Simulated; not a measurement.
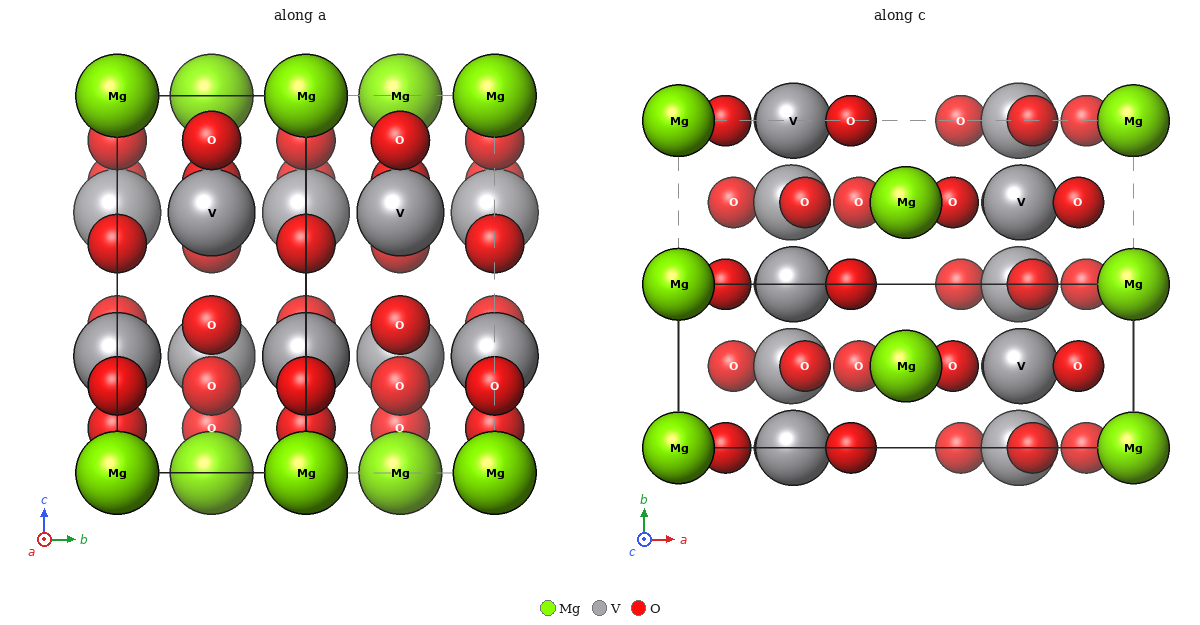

View along the a axis and along the c axis, drawn as a spheres-only model. A block of 1×2×1 cells is shown, with one conventional unit cell in solid outline.

MgV₂O₆, space group C2/m (No. 12), a = 9.73 Å, b = 3.46 Å, c = 6.99 Å, α = 90.00°, β = 98.64°, γ = 90.00°.

Results below were computed with DFT, dielectric-dependent PBE0 (fraction 1/eps_inf of PBE), plane waves, PAW; the settings were a kinetic-energy cutoff of 420 eV, k-points about 0.48 Å⁻¹ apart, no spin polarisation.

### Does it come out as a metal, or with a gap?

An insulator at this level, with a gap of 4.91 eV, indirect; the smallest direct gap is 5.05 eV.

### Give the pressure and its sign.

The computed pressure is -2.4 GPa (stretched: it would shrink). The stress isn't hydrostatic: its largest component is 3.6 GPa in size.

The structure was taken from a structure as deposited in the Crystallography Open Database. Earlier steps of the study may have refined or changed the cell and positions. It was run through an electronic-structure code as a DFT input.

At this level of theory the cell isn't at rest (force components up to 0.8 eV/Å), so its distances can differ from those at equilibrium, the more so the softer the solid.

Run time: the run behind this (9 atoms in its input) took 99 s (wall time) on 4 threads of Intel Xeon Platinum 8488C (Sapphire Rapids), with a peak memory of 1.8 GiB. Command: `dft run input.yaml --threads 4 --pin off --max-ram 7372MiB --backend cpu --events-out ev --progress --plain --runs-dir out`. The host was shared, and the program was a development build.
